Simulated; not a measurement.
System: NbAs, space group I4_1md (No. 109).

Starting cell:
```yaml
crystal:
  lattice:
    - [-1.72580, 1.72580, 5.84000]
    - [1.72580, -1.72580, 5.84000]
    - [1.72580, 1.72580, -5.84000]
  atoms:
    - { symbol: Nb, position: [0.75000, 0.75000, 0.00000] }
    - { symbol: Nb, position: [0.50000, 0.00000, 0.50000] }
    - { symbol: As, position: [0.16600, 0.16600, 0.00000] }
    - { symbol: As, position: [0.91600, 0.41600, 0.50000] }
```

One of the inputs:
```
crystal:
  lattice:
    - [-1.731583763, 1.731583763, 5.8594021359]
    - [1.731583763, -1.731583763, 5.8594021359]
    - [1.731583763, 1.731583763, -5.8594021359]
  atoms:
    - { symbol: Nb, position: [0.75, 0.75, 0.0] }
    - { symbol: Nb, position: [0.5, 0.0, 0.5] }
    - { symbol: As, position: [0.166, 0.166, 0.0] }
    - { symbol: As, position: [0.916, 0.416, 0.5] }
kpoints:
  mp_grid: { grid: [15, 15, 15] }
scf:
  occupations: { method: fermi_dirac, width: 0.08 }
hamiltonian:
  xc: lda
  pseudopotentials: { kind: paw }
output:
  forces: true
  stress: true
  eigenvalues: true
  efg: { contact_densities: true }
```

Launched with:
```bash
dft run input.yaml --threads 1 --pin off --max-ram 4096MiB --backend cpu --events-out ev --progress --plain --runs-dir out
```

Calculation: periodic Kohn-Sham DFT of a crystal at fixed atoms, scaled to the stated factor times the given cell; pressure positive in compression. Level: LDA.

method frozen-core PAW; relativity scalar; k mesh 15×15×15; occupations Fermi–Dirac; smearing width 0.08 eV; wave cutoff 420 eV; PAW set soft_2.

V(given) is 17.39 Å³/atom.

Predict the pressure and largest field gradient Vzz against V/V(given). The V/V(given) takes the values 0.96, 0.98, 1.01, 1.02, 1.04.

The pressure falls from 1.7 GPa at V/V(given) 0.96 to −11.3 GPa at 1.04, and changes sign near 0.97. The largest field gradient Vzz falls from 2.625 1e21 V/m² at V/V(given) 0.96 to 2.269 1e21 V/m² at 1.04. The volume at zero pressure from a fit of the pressures is 16.9 Å³/atom. The bulk modulus from that fit is 186 GPa.

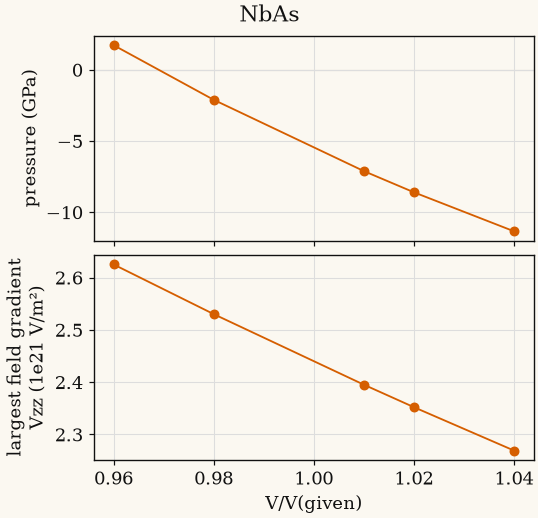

Note: PAW files made with PBE; field gradient without spin-orbit coupling on heavy atoms; no gap: field gradients move with the k mesh; the atomic fractions, and in a volume scan the shape, are frozen while scaling, which makes layered, chain and framework solids too stiff.

Time and hardware: 5 timed runs behind this (inputs of 4 atoms) took 28 to 84 s of wall time each (median 51 s), on one thread of AMD EPYC 9R45 (Zen 5) or Intel Xeon Platinum 8259CL (Skylake/Cascade Lake). The hosts were shared with other jobs. The program was a development build.
